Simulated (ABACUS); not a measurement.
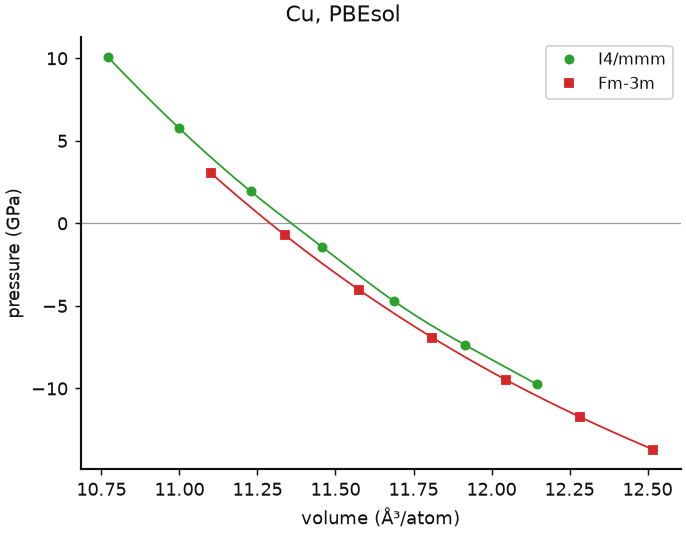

Plotted: pressure against volume, with one curve for each structure, for Cu.

How it was computed, with ABACUS 3.10.1: DFT in plane waves or numerical atomic orbitals with pseudopotentials, no spin polarisation; energies at scaled volumes of the given cell, shape and fractions fixed, counted from the fit's minimum, third-order Birch-Murnaghan fit. Level: PBEsol.

- k mesh: 13×13×13
- occupations: Fermi–Dirac
- smearing width: 0.05 eV
- potentials: PseudoDojo NC SR 0.4.1 PBEsol standard
- wave cutoff: 1252 eV
- density cutoff: 5007 eV

Give the values behind the plot as a table.

I4/mmm:
```json
{"volume (Å³/atom)": "10.77", "pressure (GPa)": "10.07"}
{"volume (Å³/atom)": "11.00", "pressure (GPa)": "5.75"}
{"volume (Å³/atom)": "11.23", "pressure (GPa)": "1.93"}
{"volume (Å³/atom)": "11.46", "pressure (GPa)": "-1.44"}
{"volume (Å³/atom)": "11.69", "pressure (GPa)": "-4.71"}
{"volume (Å³/atom)": "11.92", "pressure (GPa)": "-7.38"}
{"volume (Å³/atom)": "12.15", "pressure (GPa)": "-9.75"}
```

Fm-3m:
```json
{"volume (Å³/atom)": "11.10", "pressure (GPa)": "3.03"}
{"volume (Å³/atom)": "11.34", "pressure (GPa)": "-0.71"}
{"volume (Å³/atom)": "11.57", "pressure (GPa)": "-4.01"}
{"volume (Å³/atom)": "11.81", "pressure (GPa)": "-6.92"}
{"volume (Å³/atom)": "12.05", "pressure (GPa)": "-9.48"}
{"volume (Å³/atom)": "12.28", "pressure (GPa)": "-11.72"}
{"volume (Å³/atom)": "12.52", "pressure (GPa)": "-13.71"}
```

Caveats: shape and atomic fractions are frozen while scaling, which makes layered, chain and framework solids too stiff.

Cost: 16 timed runs behind this (PBEsol equation of state) needed 2.8 s to 2.5 min of wall time each (median 12 s), on 4 MPI ranks of Intel Xeon 6975P-C (Granite Rapids) or Intel Xeon Platinum 8259CL (Skylake/Cascade Lake). Launch command: `OMP_NUM_THREADS=1 mpirun -np 4 abacus > log`. The hosts were shared with other jobs, which can slow a run.
